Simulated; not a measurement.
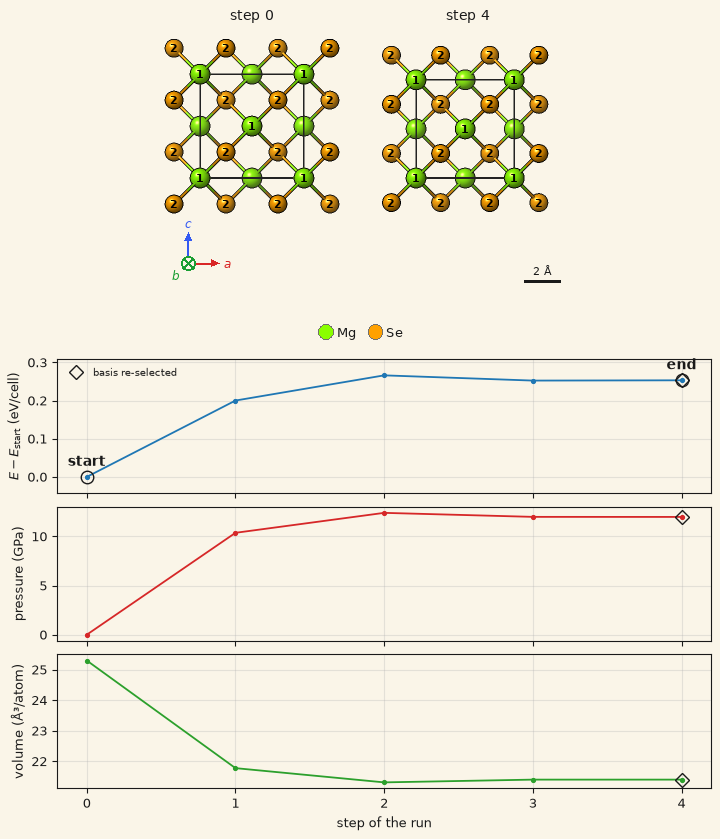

First and last geometry of a relaxation of a crystal of MgSe (set up in F-43m), with the history of the run. A ball-and-stick model of the conventional cell (4 times the calculation's cell), seen along the b axis. Lengths and directions refer to the drawn axes.

Case: relaxed at 12 GPa.

Level of theory: DFT LDA, scalar-relativistic, plane waves, PAW. (plane-wave cutoff 420 eV; k-point mesh 8 × 8 × 8; occupations fixed; target pressure 12 GPa; no spin polarisation; cell and atoms relaxed; force threshold 0.001 eV/Å; at most 60 steps)

Did the run converge, and what did it change?

It converged. The atoms keep their places relative to the cell (all moves are under 0.005 Å). The volume changes by −15.4 %, with a = b = c 5.871 → 5.553 Å (−5.4 %). Some distances before and after: Mg1–Se2 2.542 → 2.404 Å. The space group stays F-43m (No. 216). After 3 accepted moves (4 points after the start) the energy has risen by 0.253 eV per cell of the calculation. With the target pressure of 12 GPa, the enthalpy E + pV changes by −0.331 eV per cell of the calculation. All forces vanish by symmetry, so only the cell relaxes. The pressure goes from 0.01 to 11.98 GPa. The SCF was repeated once at an unchanged geometry on a basis and grid sized afresh for the cell, which shifted the energy by 0.7 meV per cell of the calculation at most. The run took roughly 21 core-seconds on a shared host.
